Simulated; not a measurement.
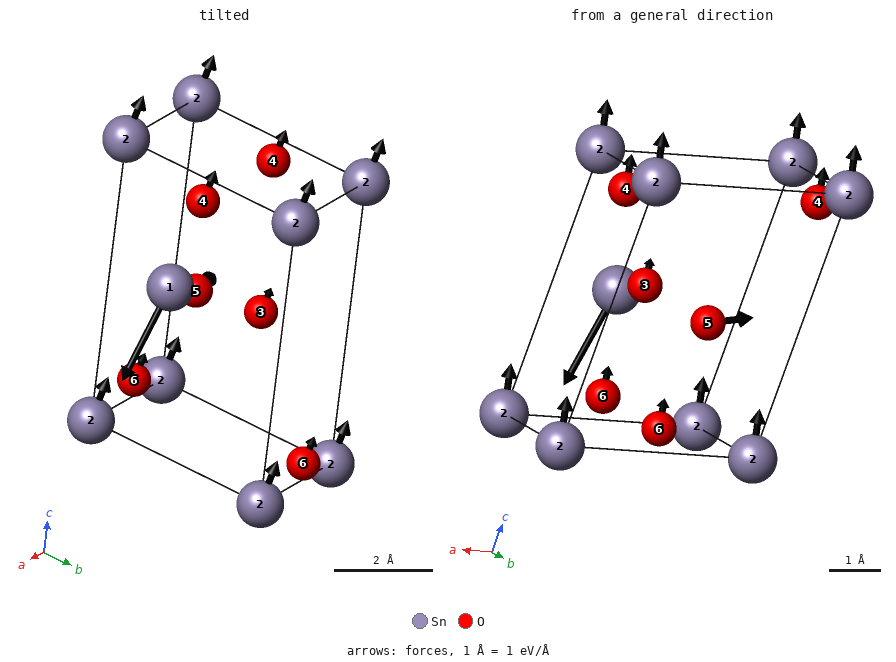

Shown here is a spheres-only view of the crystal, taken slightly off an axis and from a general direction. The outline marks the cell (the run's own, in a reduced setting). The arrows are the computed forces on the atoms.

System: SnO2. Results below were computed with DFT r2SCAN, scalar-relativistic, plane waves, PAW; the settings were a kinetic-energy cutoff of 500 eV, k-points about 0.22 Å⁻¹ apart, Gaussian smearing of 0.05 eV, no spin polarisation.

> Could this be the end point of a relaxation?

No. The atoms still feel forces of up to about 1.7 eV/Å, far above a usual threshold of 0.01 to 0.03 eV/Å.

> Where does the largest force act?

Sn1, about 1.7 eV/Å.

It goes back to a structure listed in the Materials Project. The cell was then strained or its atoms displaced on purpose. It was run through an electronic-structure code as a DFT input.

Cost: the r2SCAN single point behind this (6 atoms in its input) took 82 s on 2 threads of Arm Neoverse V1, with a peak memory of 0.97 GiB. The host was shared, and the program was a development build.
